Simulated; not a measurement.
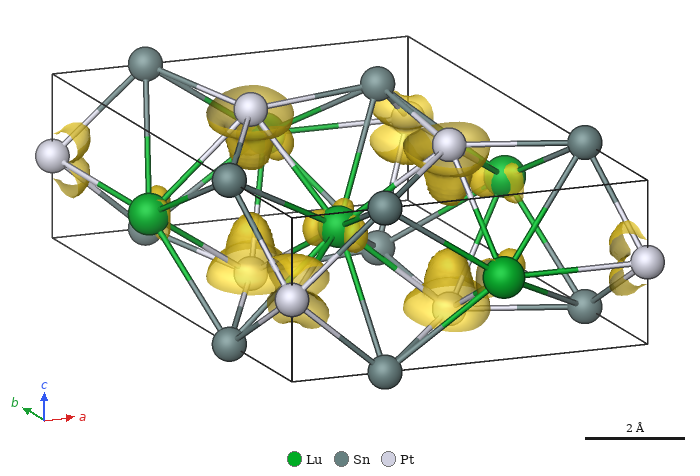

Figure. LuSnPt. Density of the Kohn–Sham states from −0.25 to +0.25 eV about the Fermi level (the states at the Fermi level), scaled to one electron a cell: yellow surface at 0.01 1/Å³, in the conventional cell seen at an oblique angle.

Space group P-62m; the calculation finds a residual pressure of about 3 GPa at this fixed cell. Spin-orbit coupling, left out here, splits and shifts the levels of such heavy elements, by tenths of an eV up to several eV. The cell comes from a database of computed structures, not from a measurement.

All numbers below come from an electronic-structure code, DFT PBE, scalar-relativistic, plane waves, PAW.

In a PAW calculation such maps are meaningful between the atoms, not at the nuclei.

Describe these states.

Löwdin projections on the PAW files' atomic orbitals give Lu 5d (40 %), Sn 5p (30 %) and Pt 5d (20 %).
In space (atomic cells sized by Bader volumes) the density divides as Pt about 50 %, Sn about 25 % and Lu about 25 %. The two measures disagree here: the projection uses a minimal set of atomic orbitals, while the spatial cells share out diffuse density by volume.

Cost: of two timed runs behind this (inputs of 9 atoms), the shorter needed 2.5 min of wall time and the longer 2.8 min, on 2 threads of Arm Neoverse N1. Launch command: `dft run input.yaml --threads 2 --pin off --max-ram 4096MiB --backend cpu --events-out ev --progress --plain --runs-dir out`. The hosts were shared, so the times are rough. The program was a development build.
